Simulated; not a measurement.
System: Ga₂O₃, space group C2/m (No. 12).

Structure:
```xyz
10
Lattice="6.2274 -1.5418 0.0115 6.2274 1.5418 0.0115 -1.4027 0.0000 5.7077" Properties=species:S:1:pos:R:3 pbc="T T T"
Ga    0.0051    0.0000    4.5381
Ga   11.0471    0.0000    1.1926
Ga    7.7608    0.0000    1.8085
Ga    3.2913    0.0000    3.9222
O     1.8830    0.0000    0.6271
O     9.1691    0.0000    5.1036
O     1.3718    0.0000    3.2252
O     9.6804    0.0000    2.5055
O     5.8178    0.0000    1.4765
O     5.2343    0.0000    4.2542
```

Calculation: one atom of a crystal moved along a line, all else fixed, by plane-wave density functional theory with PAW datasets, free energies less that of the undisturbed cell; scalar-relativistic. Level: PBE, no spin polarisation.

```tsv
setting	value
wave cutoff	420 eV
k mesh	10×10×6
occupations	Gaussian
smearing width	0.05 eV
k shift	(0, 0, 0) (mesh steps)
start	relaxed
moved atom	9
direction	(-0.2056, 0, 0.9786) (Cartesian unit vector)
```

What does the calculation give for the energy change and force along the direction (sum over moved atoms) against displacement? The displacement takes the values −0.20, −0.12, −0.04, 0.00, 0.08, 0.16 Å.

The energy rises on both sides of the starting structure, which is therefore the lowest of these points. The energy change is 0.0913 eV/cell at displacement −0.20 Å and 0.0630 eV/cell at 0.16 Å; the lowest computed point is at displacement 0.00 Å (0.0000 eV/cell), and no other minimum shows. The force along the direction (sum over moved atoms) falls from 0.92 eV/Å at displacement −0.20 Å to −0.82 eV/Å at 0.16 Å, and changes sign near 0.00 Å.

```csv
displacement (Å),energy change (eV/cell),force along the direction (sum over moved atoms) (eV/Å)
-0.20,0.0913,0.92
-0.12,0.0330,0.55
-0.04,0.0037,0.18
0.00,0.0000,0.00
0.08,0.0152,-0.39
0.16,0.0630,-0.82
```

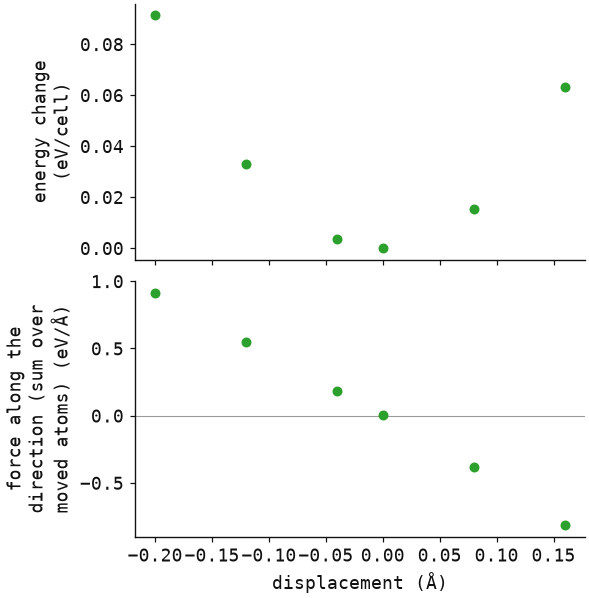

Run times: 6 of the runs behind this (PBE single point; inputs of 10 atoms) needed 21 to 49 s of wall time each (median 48 s), on 2 threads of Arm Neoverse V2 or Intel Xeon Platinum 8488C (Sapphire Rapids). Launch command: `dft run input.yaml --threads 2 --pin off --max-ram 5120MiB --backend cpu --events-out ev --progress --plain --runs-dir out`. The hosts were shared with other jobs. The program was a development build.
